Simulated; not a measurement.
System: substitution (removed Ba, added Ti) in BaS.

Starting cell:
```yaml
crystal:
  lattice:
    - [0.00000, 3.21430, 3.21430]
    - [3.21430, 0.00000, 3.21430]
    - [3.21430, 3.21430, 0.00000]
  atoms:
    - { symbol: Ba, position: [0.00000, 0.00000, 0.00000] }
    - { symbol: S, position: [0.50000, 0.50000, 0.50000] }
```

Method: charge states of a point defect in a periodic supercell, each relaxed, energies over the elements' standard states with the Fermi level at the host's valence band top, point-charge and potential alignment terms added, no band filling term, levels over that top; plane waves with PAW datasets; energies extrapolated to zero smearing. Level: PBE, allowed.

host atoms in supercell 32; wave cutoff 420 eV; k mesh 2×2×2; occupations Gaussian; smearing width 0.01 eV; k shift (0.5, 0.5, 0.5) (mesh steps); start displacement 0 Å; defect kind substitution; removed element Ba; added element Ti; defect place (0, 0, 0) (fraction of the host cell vector); host gap 2.233 eV; static dielectric xx yy zz (15.31, 15.31, 15.31).

Predict the formation energy of each charge state against the Fermi level.

The stable charge changes at 1.95 eV (+1/0) above the valence band top. Of the charges run, the lowest is +1 at the valence band top, +1 at mid-gap and 0 at the conduction band bottom, 2.23 eV higher. With the Fermi level at mid-gap the formation energy is 3.4 eV against the elements' standard states.

```
charge  formation energy with the Fermi level at the valence band top (eV)
    +1                                                                2.24
     0                                                                4.19
    -1                                                                6.61
```

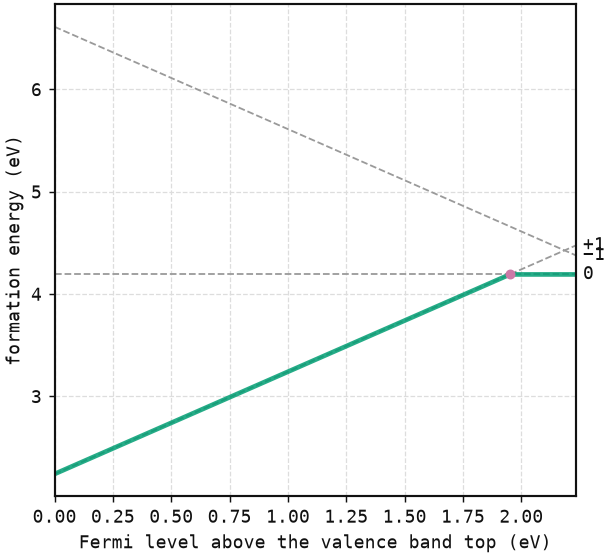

The thick line follows the lowest charge state; the axis spans the host's computed gap.

Caveats: a crossing between the sampled k points may be missed; charged cell in a neutralising background; coarse k mesh; narrow smearing for a metal; potential alignment in doubt; small supercell; symmetry that the supercell leaves at the site kept.

Wall-clock times with 32 atoms in the input: PBE single point, 7.5 s on 4 threads of Intel Xeon Platinum 8375C (Ice Lake); PBE relaxation (3 runs), 1.9 to 2.2 min each on 4 threads of Arm Neoverse V1. Launch command: `dft run input.yaml --threads 4 --pin off --max-ram 6144MiB --backend cpu --events-out ev --progress --plain --runs-dir out`. Each time covers all that its run computed. The machines were shared, so the times are rough. The program was a development build.
